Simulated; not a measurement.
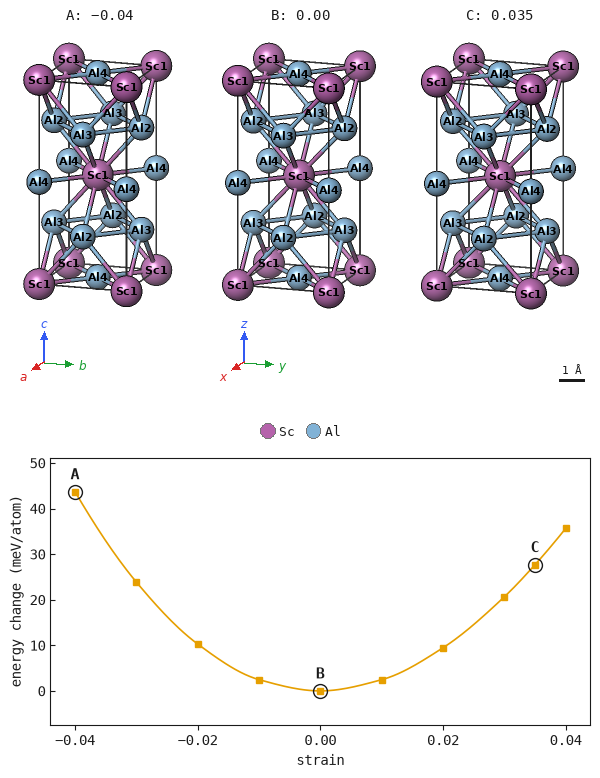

Energy scan for a crystal of ScAl₃ (I4/mmm), in which the cell is strained equally along x and y, with the atoms kept at their fractional coordinates. x, y and z are the Cartesian axes of the input. The lettered frames are marked on the plot. A ball-and-stick model of the conventional cell (2 times the calculation's cell), seen slightly off an axis. Lengths and directions refer to the drawn axes.

Computed with DFT PBEsol, scalar-relativistic, plane waves, PAW. Set-up: plane-wave cutoff 420 eV; k-point mesh 16 × 16 × 16; occupations gaussian; smearing width 0.15 eV; no spin polarisation. Energies (free energies at the smearing named) are counted from the relaxed crystal.

> Read off the main features of the energy profile.

The lowest computed point lies at the strain 0.00 (0.0 meV/atom). At the ends of the scan the energy is 43.7 meV/atom (−0.04) and 35.7 meV/atom (0.04). The curvature at zero strain, (1/V) d²E/dε², is about 450 GPa; it is C₁₁ + C₂₂ + 2C₁₂ with clamped ions. The distortion keeps the space group I4/mmm. At the strain −0.04 the cell of the drawing goes a 3.991 → 3.832 Å, b 3.991 → 3.832 Å.

Time and hardware: 10 of the runs behind this (PBEsol single point; inputs of 4 atoms) needed 18 to 37 s of wall time each (median 22 s), on one thread of Intel Xeon Platinum 8259CL (Skylake/Cascade Lake). The hosts were shared with other jobs. The program was a development build.
